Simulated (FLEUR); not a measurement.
**Energy of FeNi along an even scaling of the cell**

System: FeNi (2 atoms in the cell).
Method: Kohn-Sham DFT of a periodic cell, PBE, all-electron, spin-polarised (FLEUR MaX-R8.1 (later development tree)).

The 7 runs differ only in the geometry, by an even scaling of the cell at fixed fractional positions. The structure derives from an entry of the Crystallography Open Database.

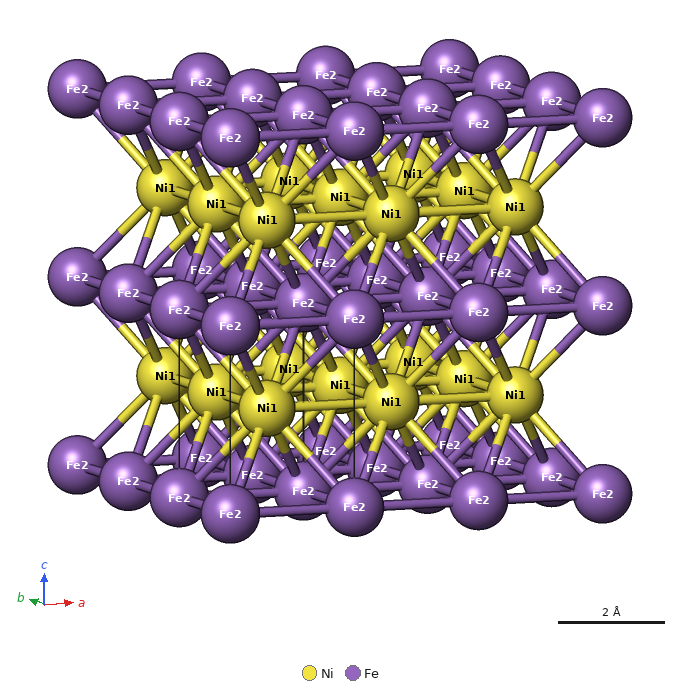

Figure 1. The structure of run 4 (ball-and-stick view of the cell of the calculation, repeated 3 × 3 × 2, seen slightly off an axis; atoms are numbered from 1 in the order of the input).

## Input of run 4
```
<?xml version="1.0" encoding="UTF-8" standalone="no"?>
<fleurInput fleurInputVersion="0.39">
   <comment>
      FeNi                                                                                                
   </comment>
   <calculationSetup>
      <cutoffs Kmax="4.56" Gmax="14.1" GmaxXC="14.1" numbands="0"/>
      <scfLoop itmax="60" minDistance="0.00001" maxIterBroyd="15" imix="Anderson" alpha="0.05" precondParam="0.0" spinf="2.0" sdNocoIR="T"/>
      <coreElectrons ctail="T" frcor="F" kcrel="0" coretail_lmax="0"/>
      <xcFunctional name="pbe" relativisticCorrections="F"/>
      <magnetism jspins="2"/>
      <soc l_soc="F" theta="0.0" phi="0.0" spav="F"/>
      <expertModes spex="0" secvar="F"/>
      <geometryOptimization l_f="T" forcealpha="1.0" forcemix="BFGS" epsdisp="0.0005" epsforce="0.0002"/>
      <ldaU l_linMix="F" mixParam="0.05" spinf="1.0"/>
   </calculationSetup>
   <cell>
      <bzIntegration valenceElectrons="34.0" mode="hist" fermiSmearingEnergy="0.00183747">
         <kPointListSelection listName="default-1"/>
         <!-- k-points included here -->
         <xi:include xmlns:xi="http://www.w3.org/2001/XInclude" href="kpts.xml"> </xi:include>
      </bzIntegration>
      <!-- symmetry operations included here -->
      <xi:include xmlns:xi="http://www.w3.org/2001/XInclude" href="sym.xml"> </xi:include>
      <bulkLattice scale="1.0">
         <bravaisMatrix>
            <row-1>    4.7866762736117998     0.0000000000000000     0.0000000000000000</row-1>
            <row-2>    0.0000000000000000     4.7866762736117998     0.0000000000000000</row-2>
            <row-3>    0.0000000000000000     0.0000000000000000     6.7689989783171995</row-3>
         </bravaisMatrix>
      </bulkLattice>
   </cell>
   <atomSpecies>
      <species name="Nickel (Ni1.001" element="Ni" atomicNumber="28">
         <mtSphere radius="2.15" gridPoints="735" logIncrement="0.017"/>
         <atomicCutoffs lmax="9" lnonsphr="7"/>
         <electronConfig flipSpins="F">
            <coreConfig>(1s1/2) (2s1/2) (2p1/2) (2p3/2)</coreConfig>
            <valenceConfig>(3s1/2) (3p1/2) (3p3/2) (4s1/2) (3d3/2) (3d5/2)</valenceConfig>
            <stateOccupation state="(3d3/2)" spinUp="1.6" spinDown="1.6"/>
            <stateOccupation state="(3d5/2)" spinUp="2.9005" spinDown="1.8995"/>
         </electronConfig>
         <energyParameters s="4" p="4" d="3" f="4"/>
         <lo type="SCLO" l="0" n="3" eDeriv="0"/>
         <lo type="SCLO" l="1" n="3" eDeriv="0"/>
         <lo type="SCLO" l="1" n="3" eDeriv="1"/>
         <lo type="SCLO" l="2" n="3" eDeriv="2"/>
         <lo type="SCLO" l="3" n="4" eDeriv="2"/>
      </species>
      <species name="Iron (Fe) 3.000" element="Fe" atomicNumber="26">
         <mtSphere radius="2.15" gridPoints="735" logIncrement="0.017"/>
         <atomicCutoffs lmax="9" lnonsphr="7"/>
         <electronConfig flipSpins="F">
            <coreConfig>(1s1/2) (2s1/2) (2p1/2) (2p3/2)</coreConfig>
            <valenceConfig>(3s1/2) (3p1/2) (3p3/2) (4s1/2) (3d3/2) (3d5/2)</valenceConfig>
            <stateOccupation state="(3d3/2)" spinUp="1.5" spinDown="0.9"/>
            <stateOccupation state="(3d5/2)" spinUp="3.0" spinDown="0.6"/>
         </electronConfig>
         <energyParameters s="4" p="4" d="3" f="4"/>
         <lo type="SCLO" l="0" n="3" eDeriv="0"/>
         <lo type="SCLO" l="1" n="3" eDeriv="0"/>
         <lo type="SCLO" l="1" n="3" eDeriv="1"/>
         <lo type="SCLO" l="2" n="3" eDeriv="2"/>
         <lo type="SCLO" l="3" n="4" eDeriv="2"/>
      </species>
   </atomSpecies>
   <atomGroups>
      <atomGroup species="Nickel (Ni1.001">
         <relPos label="                   1">1.000/2.000 1.000/2.000 1.000/2.000</relPos>
         <force calculate="T" relaxXYZ="TTT"/>
      </atomGroup>
      <atomGroup species="Iron (Fe) 3.000">
         <relPos label="                   2">.0000000000 .0000000000 .0000000000</relPos>
         <force calculate="T" relaxXYZ="TTT"/>
      </atomGroup>
   </atomGroups>
   <output dos="F" band="F" slice="F">
      <checks vchk="F" cdinf="F"/>
      <bandDOS minEnergy="-.5*Htr" maxEnergy="0.5*Htr" sigma="0.015" storeEVData="T"/>
      <vacuumDOS vacdos="F" integ="F" star="F" nstars="0" locx1="0.0" locy1="0.0" locx2="0.0" locy2="0.0" nstm="0" tworkf="0.0"/>
      <unfoldingBand unfoldBand="F" supercellX="1" supercellY="1" supercellZ="1"/>
      <plotting iplot="0" polar="F">
         <plot TwoD="T" vec1="  1.0  0.0  0.0" vec2="  0.0  1.0  0.0" vec3="  0.0  0.0  1.0" zero="  0.0  0.0  0.0" file="plot"/>
      </plotting>
      <chargeDensitySlicing numkpt="0" minEigenval="0.0" maxEigenval="0.0" nnne="0" pallst="F"/>
      <specialOutput eonly="F"/>
      <moessbauerParams electricFieldGradient="T" isomerShift="T" coreHyperfine="T" valenceHyperfine="T"/>
      <magneticCircularDichroism mcd="F" energyLo="-10.0" energyUp="0.0"/>
   </output>
  <!-- We include the file relax.xml here to enable relaxations (see documentation) -->
  <xi:include xmlns:xi="http://www.w3.org/2001/XInclude" href="relax.xml"> <xi:fallback/> </xi:include>
</fleurInput>
```

Command:
```bash
inpgen -f crystal.txt -profile fastHighL; fleur_MPI
```

Lattice vectors (Å) and fractional positions of run 4:
```
   2.533000    0.000000    0.000000
   0.000000    2.533000    0.000000
   0.000000    0.000000    3.582000
Ni  0.500000  0.500000  0.500000
Fe  0.000000  0.000000  0.000000
```

Run 2 has the same physical settings and fractional positions; its lattice vectors (Å) are:
```
   2.498766    0.000000    0.000000
   0.000000    2.498766    0.000000
   0.000000    0.000000    3.533589
```

## Results, with one run withheld

| run | volume per atom (Å³) | free energy per atom, from the lowest run given (meV) |
| --- | --- | --- |
| 1 | 10.802 | 15.88 |
| 2 | 11.032 | ? |
| 3 | 11.261 | 0.00 |
| 4 | 11.491 | 1.09 |
| 5 | 11.721 | 7.20 |
| 6 | 11.951 | 17.78 |
| 7 | 12.181 | 32.28 |

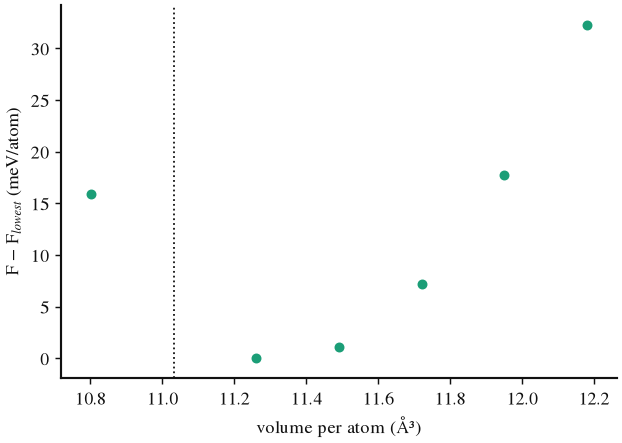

Figure 2. Free energy per atom of the runs given; the dotted line marks run 2.

Estimate the energy of run 2 from the others.

A cubic polynomial in V^(−2/3) (the Birch–Murnaghan form), fitted to the 6 runs given, misses them by at most 0.02 meV per atom. With x = V^(−2/3) − 0.19568 Å⁻², it reads F = 2.247 − 1939.6 x + 3.7457e+05 x² + 1.2845e+06 x³ (meV per atom). At run 2 it gives 4.67 meV per atom, and the run itself gives 4.71. The fit has its minimum at 11.330 Å³ per atom, where V d²F/dV² gives 190 GPa. Cell shape and fractional positions are held, so this is the stiffness under even scaling; the relaxed bulk modulus wasn't computed.

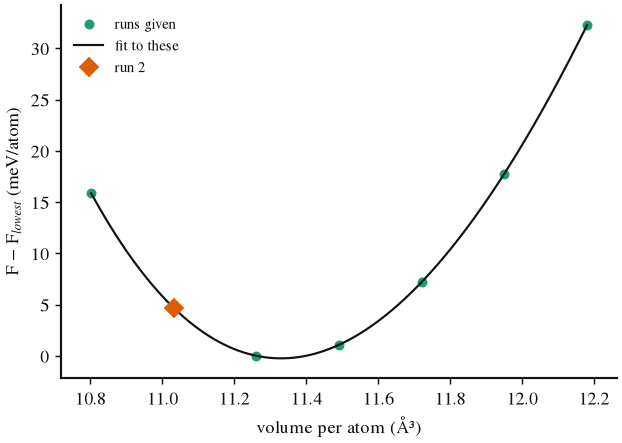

Figure 3. The fit and the withheld run.

## Output (run 2)
```
Welcome to FLEUR        (www.flapw.de)
      MaX-Release 8.1          (www.max-centre.eu)

 ========== k-point set info ==========
 Selected k-point list: default-1
 k-point list type: mesh
 10 x 10 x 8
 Number of k points: 105

 ------------Calculation Setup---------------------------
 Number of MPI-tasks      :            1
 Number of PE/node        :            1
 Number of OMP-threads    :            1
 Most efficient MPI parallelization for:
           1           3           5           7          15          21          35         105
 Additional eigenvalue parallelization possible
 Number of basis functions:          324
 Approximate size of matrices (H+S) per k-point:         0.002 GB
 --------------------------------------------------------

 Iteration:     1   Distance:      17.15996224 me/bohr^3

 Iteration:     2   Distance:       9.30407140 me/bohr^3

 Iteration:     3   Distance:       8.00097435 me/bohr^3

 Iteration:     4   Distance:       5.66106321 me/bohr^3

 Iteration:     5   Distance:       4.56762719 me/bohr^3

 Iteration:     6   Distance:       0.97477974 me/bohr^3

 Iteration:     7   Distance:       0.79083849 me/bohr^3

 Iteration:     8   Distance:       0.38861478 me/bohr^3

 Iteration:     9   Distance:       0.30336713 me/bohr^3

 Iteration:    10   Distance:       0.10956437 me/bohr^3

 Iteration:    11   Distance:       0.08822434 me/bohr^3

 Iteration:    12   Distance:       0.03233263 me/bohr^3

 Iteration:    13   Distance:       0.02983588 me/bohr^3

 Iteration:    14   Distance:       0.00327436 me/bohr^3

 Iteration:    15   Distance:       0.00480575 me/bohr^3

 Iteration:    16   Distance:       0.00437211 me/bohr^3

 Iteration:    17   Distance:       0.00381083 me/bohr^3

 Iteration:    18   Distance:       0.00141080 me/bohr^3

 Iteration:    19   Distance:       0.00061455 me/bohr^3

 Iteration:    20   Distance:       0.00008548 me/bohr^3

 Iteration:    21   Distance:       0.00006749 me/bohr^3

 Iteration:    22   Distance:       0.00003098 me/bohr^3

 Iteration:    23   Distance:       0.00000376 me/bohr^3

 ********************************************************************
 Run finished successfully
 Stop message:
   all done
 ********************************************************************
```

Wall time of the runs with 2 atoms in the input: PBE equation of state (6 runs), 2.3 to 2.5 min each; PBE single point, 6.1 min. They ran on one thread of Arm Neoverse V1. This isn't a like-for-like benchmark. The hosts were shared with other jobs, which can slow a run.
